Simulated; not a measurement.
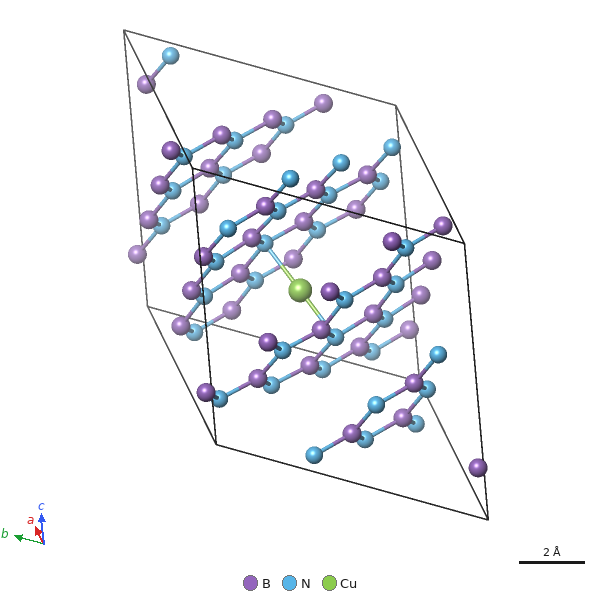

Ball-and-stick representation of a periodic structure, projected from a general direction. Thin lines show the supercell, with boundary atoms drawn in all their periodic places. The host is BN, in a cell of 64 sites, and the cell carries a charge of +1.

> What imperfection does the supercell contain?

An interstitial copper atom. It is bonded to two N in a linear arrangement at about 1.9 Å.

All computed values are from DFT PBE+D3(BJ), scalar-relativistic, plane waves, PAW. Settings: a plane-wave cutoff of 420 eV, k-point mesh 1×1×1, Gaussian smearing of 0.01 eV, collinear spins.

> Does the defective cell carry a moment?

No net moment in this solution.

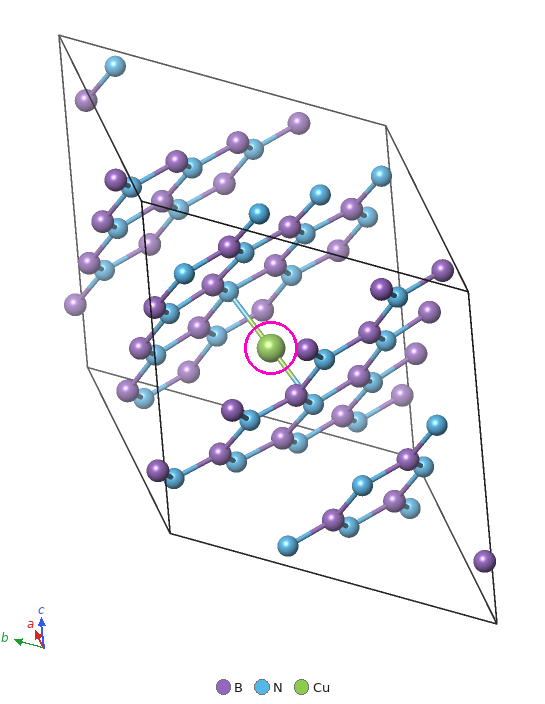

The same cell with a ring at the defect's site.

The atoms were relaxed in the host's cell with the program, DFT PBE+D3(BJ), scalar-relativistic, plane waves, PAW.

Cost: the PBE+D3(BJ) relaxation behind this (65 atoms in its input) took 7.3 s of wall time on 4 threads of Intel Xeon 6975P-C (Granite Rapids), with a peak memory of 1 GiB. The machine was shared, so the time is rough. The program was a development build.
